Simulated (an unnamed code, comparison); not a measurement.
System: FeB₄ (orthorhombic Pnnm), space group Pnnm (No. 58).

Computed with the unnamed code: density functional and related methods for the ideal system with static nuclei, beside a published experiment.

method LDA; wave cutoff 420 eV; k mesh 8x8x12.

The measurement: single crystal X-ray diffraction; bulk crystal.

What does the calculation give for the comparison of calculated and measured values of the lattice constant? The cases: a; b; c.

The mean deviation, computed less measured, is −0.086 Å and the mean absolute deviation 0.086 Å; every computed value is too low. The largest miss is that of a: 4.431 computed against 4.579 Å measured. The values, computed (measured): a 4.431 (4.579); b 5.221 (5.298); c 2.965 (2.999).

```tsv
value	computed lattice constant (Å)	measured
a	4.431	4.579
b	5.221	5.298
c	2.965	2.999
```

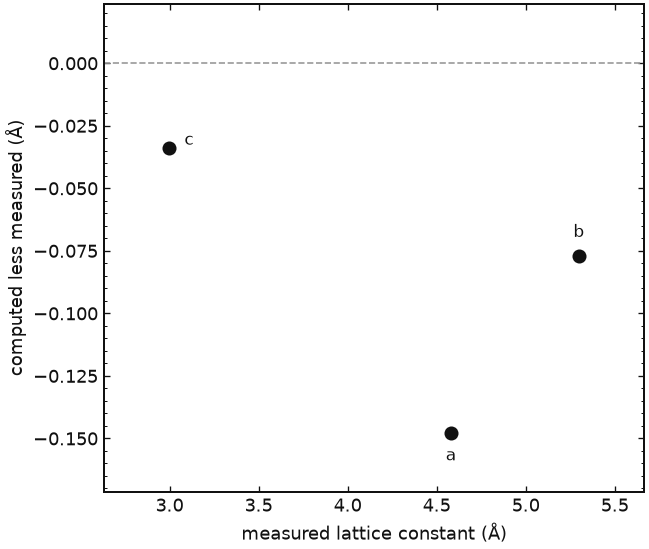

The deviations are plotted against the measured values.

Notes kept with the whole set of runs made for this paper; some concern runs or levels that aren't shown here:
- Plain PBE (with or without D3, U or spin-orbit coupling) is not among the levels shown.

Run times: 8 of the runs behind this (unnamed code; inputs of 10 atoms) took 2.2 s to 3.3 min of wall time each (median 32 s), on 2 to 4 threads of various AMD EPYC and Intel Xeon processors. The hosts were shared, and the unnamed code was a development build.
